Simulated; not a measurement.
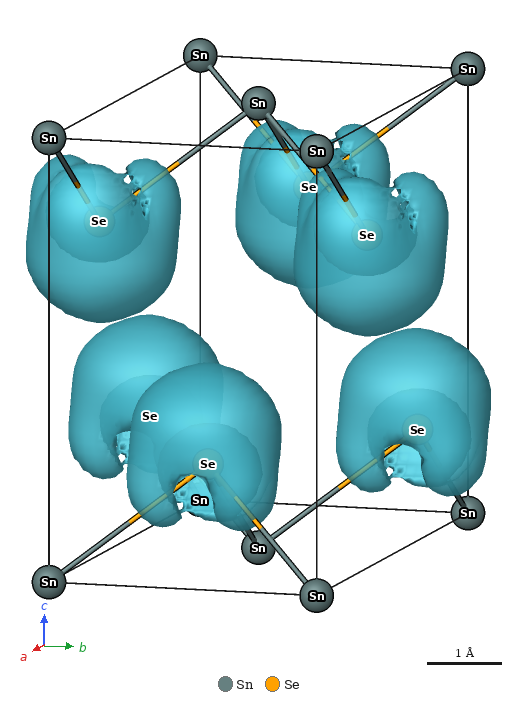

*SnSe2. Isosurface of the electron localisation function at 0.75 (cyan), seen slightly off an axis. Core shells and regions of very low density are left out. Sticks mark near contacts.*

Space group C2/m; changed on purpose from its base cell (strain +0.0750 x Voigt [0, 1, 0, 0, 0, 0], atoms carried along).

All numbers below come from DFT PBE, scalar-relativistic, plane waves, PAW.

In a PAW calculation such maps are meaningful between the atoms, not at the nuclei.

> Where are the electrons localised?

The surface consists of four regions wrapped around Se (the valence shell of each), counted in one cell of 6 atoms. Any copies at cell faces, edges or corners count once.

Values along some short contacts:
Sn–Se (2.72 Å): the ELF is about 0.60 at the midpoint. Sn–Se (2.82 Å): the ELF is about 0.60 at the midpoint.

Timing: the PBE single point behind this (3 atoms in its input) took 16 s of wall time on one thread of Intel Xeon 6975P-C (Granite Rapids), with a peak memory of 0.71 GiB. The host was shared, and the program was a development build.
